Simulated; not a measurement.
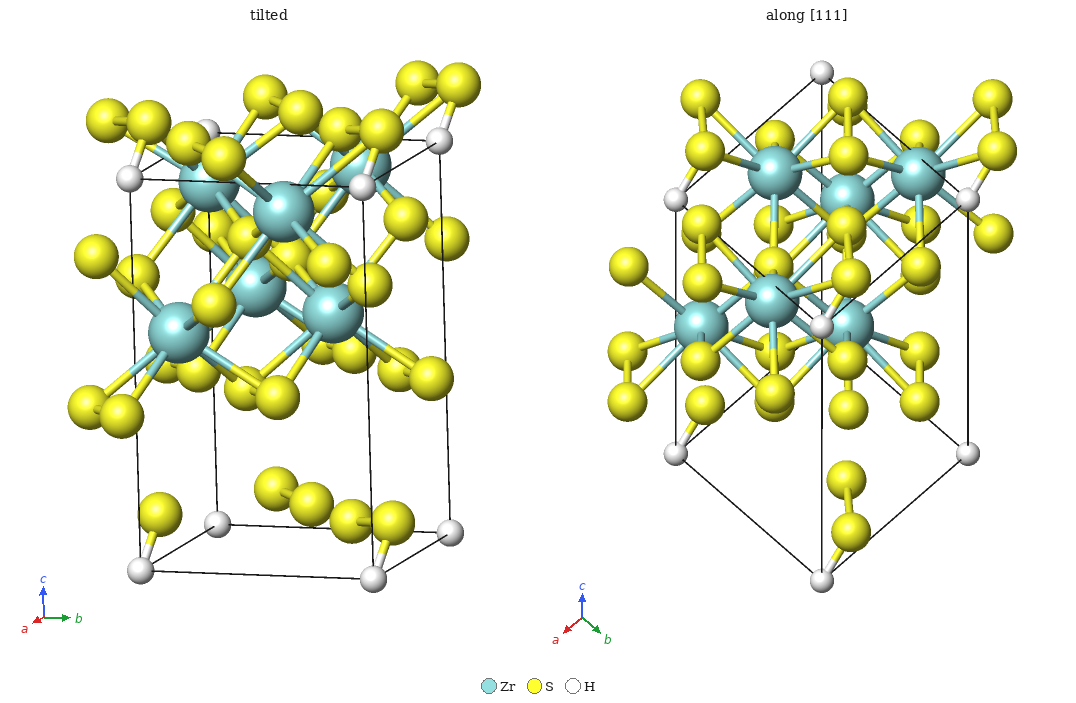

Ball-and-stick representation of a periodic structure, projected slightly off an axis and along [111]. The wireframe shows the simulation cell. Some neighbours outside the box are added. Cell: a = 6.236 Å, b = 6.236 Å, c = 8.900 Å, α = 84.27°, β = 84.27°, γ = 70.73°.

- The material is Zr4HS12.
- The atoms as placed leave only P1.
- In the cell are 4 Zr, 1 H, 12 S, which makes 1 formula unit.

Its origin is a structure listed in the Materials Project, repeated into a supercell with a point defect put in. Later steps of the study changed the cell or its atoms. The atoms were relaxed in a fixed cell with the program, DFT PBE+D3(BJ), scalar-relativistic, plane waves, PAW.

Timing: the PBE+D3(BJ) relaxation behind this (17 atoms in its input) took 18 min of wall time on 4 threads of Intel Xeon at 2.5 GHz (Skylake/Cascade Lake), with a peak memory of 1.1 GiB. The host was shared, and the program was a development build.
